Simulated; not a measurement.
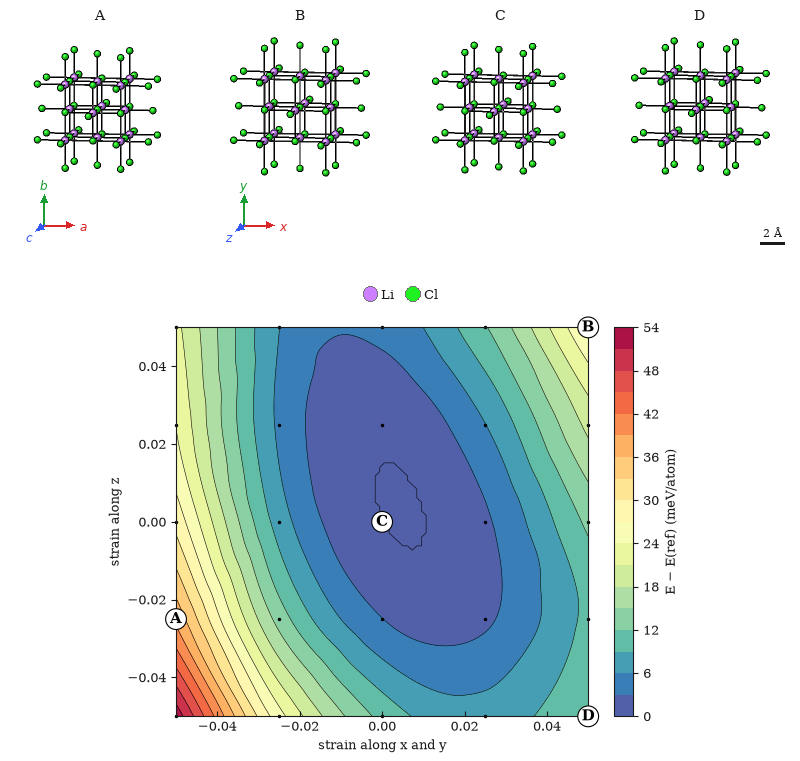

A crystal of LiCl (Fm-3m): the cell is strained equally along x and y and separately along z, with the atoms kept at their fractional coordinates. x, y and z are the Cartesian axes of the input. The map is interpolated between the computed points (dots). The lettered frames are marked on it. The picture is a ball-and-stick view of the conventional cell (4 times the calculation's cell), seen along the c axis, with a slight tilt. Lengths and directions refer to the drawn axes.

All numbers below come from DFT PBE, scalar-relativistic, plane waves, PAW. Set-up: plane-wave cutoff 420 eV; k-point mesh 8 × 8 × 8; occupations gaussian; smearing width 0.05 eV; no spin polarisation. Energies (free energies at the smearing named) are counted from the cell as listed in its source, which wasn't relaxed.

**Where is the lowest point of the map, and what else does it tell?**

In pairs of (strain along x and y; strain along z): the lowest computed point lies at (0.000, 0.000) (0.0 meV/atom), the highest at (−0.050, −0.050) (52.9 meV/atom). The valley is tilted: raising the in-plane strain is made harder by raising the strain along z. Over the ranges scanned the energy rises more along the first axis, the in-plane strain. The pressure runs from −3.2 GPa at (0.050, 0.050) to 7.6 GPa at (−0.050, −0.050). The frames lie at A (−0.050, −0.025): 38.3 meV/atom, B (0.050, 0.050): 27.3 meV/atom, C (0.000, 0.000): 0.0 meV/atom, D (0.050, −0.050): 11.4 meV/atom.

The computed points:

Rows: strain along x and y; columns: strain along z; values in meV/atom.

|  | −0.050 | −0.025 | 0.000 | 0.025 | 0.050 |
| --- | --- | --- | --- | --- | --- |
| −0.050 | 52.9 | 38.3 | 29.0 | 23.9 | 21.9 |
| −0.025 | 25.2 | 13.8 | 7.7 | 5.5 | 6.0 |
| 0.000 | 11.1 | 3.1 | 0.0 | 0.6 | 3.8 |
| 0.025 | 7.4 | 2.6 | 2.5 | 5.9 | 11.8 |
| 0.050 | 11.4 | 9.8 | 12.7 | 18.8 | 27.3 |

Cost: 25 of the runs behind this (PBE single point; inputs of 2 atoms) needed 0.58 to 1.9 s of wall time each (median 1.1 s), on one thread of Arm Neoverse V2. Launch command: `dft run input.yaml --threads 1 --pin off --max-ram 2560MiB --backend cpu --events-out ev --progress --plain --runs-dir out`. The hosts were shared, and the program was a development build.
